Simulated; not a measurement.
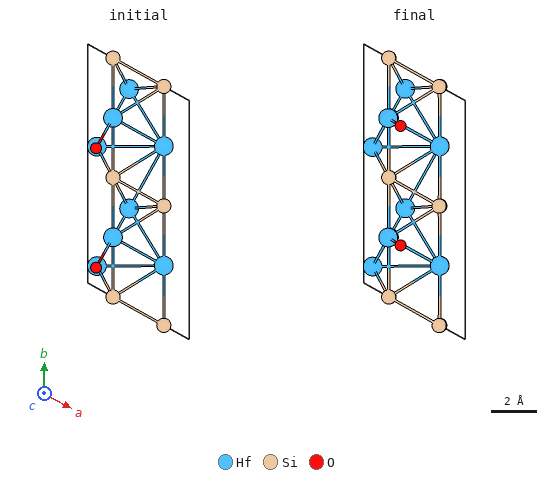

The structure of a slab of composition Hf6Si4O (cut from the I4/mcm phase) before (left) and after (right) a constrained relaxation, at one scale.

The picture is a ball-and-stick view of the 1 × 2 repeat of the cell, outlined in the plane, without the vacuum, seen along the c axis.

Case: O put at a hollow Si-Si-Hf site. The slab is the (1 1 0) face of Hf2Si with O on it. 4 atoms are held fixed.

These are results of DFT PBE, scalar-relativistic, plane waves, PAW, not measurements.

Input file:
```yaml
crystal:
  lattice:
    - [5.1931501929, 0.0, 0.0]
    - [-2.5965750964, 4.6554195873, 0.0]
    - [0.0, 0.0, 25.389147038]
  atoms:
    - { symbol: Hf, position: [0.25, 0.5, 0.3347887184] }
    - { symbol: Si, position: [0.75, 0.0, 0.3689318003] }
    - { symbol: Si, position: [0.25, 0.0, 0.3689318003] }
    - { symbol: Hf, position: [0.75, 0.5, 0.4030748822] }
    - { symbol: Hf, position: [0.0916089628, 0.1837554848, 0.4604716949] }
    - { symbol: Hf, position: [0.4083910372, 0.8162445152, 0.4604716949] }
    - { symbol: Hf, position: [0.75, 0.5, 0.5192569914] }
    - { symbol: Si, position: [0.25, 0.0, 0.5523715908] }
    - { symbol: Si, position: [0.75, 0.0, 0.5523258759] }
    - { symbol: Hf, position: [0.25, 0.5, 0.5774684516] }
    - { symbol: O, position: [0.0833333333, 0.1666666667, 0.6507281005] }
basis:
  ecutwfc: 420
kpoints:
  mp_grid: { grid: [7, 6, 1] }
hamiltonian:
  xc: pbe
scf:
  occupations: { method: gaussian, width: 0.1 }
output:
  forces: true
  eigenvalues: true
  write_density: true
  write_potential: true
  elf: true
  volumetric_format: npy
relax:
  adjacent_minimum: "off"
  f_tol: 0.03
  max_steps: 70
  constraints: [{ sites: [0, 1, 2, 3] }]
efield:
  axis: 3
  dipole_correction: true
  ramp_width: 0.04
```

Command:
```bash
dft run input.yaml --threads 1 --pin off --max-ram 2560MiB --backend cpu --events-out ev --progress --plain --runs-dir out
```

> What changed between the two?

The run was cut off at its time limit before the relaxation converged, so the last structure is only a point on the way. O11 moves most: 1.64 Å at 80° to the normal (+c side). By element the largest moves are O 1.64 Å, Hf 0.50 Å, Si 0.03 Å. The cell stays as it was. Among the contacts that change: Hf10–O11 2.422 → 1.774 Å, Hf6–Hf10 3.315 → 3.818 Å, Hf5–Hf10 3.315 → 3.793 Å, Hf7–Hf10 2.988 → 3.287 Å. The energy falls by 2.675 eV per cell of the calculation in 17 accepted moves (19 points after the start). The largest force component left free by the constraints goes from 4.4 to 0.38 eV/Å. The line search rejected the trial step at point 12 of the run, counted from 0. 1 step only repeated the SCF at the same geometry. The run took 42 min on 1 thread of Intel(R) Xeon(R) 6975P-C (Granite Rapids), on a shared host, peak memory 1.6 GiB.

Limits of the set-up: the periodic images lie only 5.2 Å apart, so the values are limited by the cell's size.
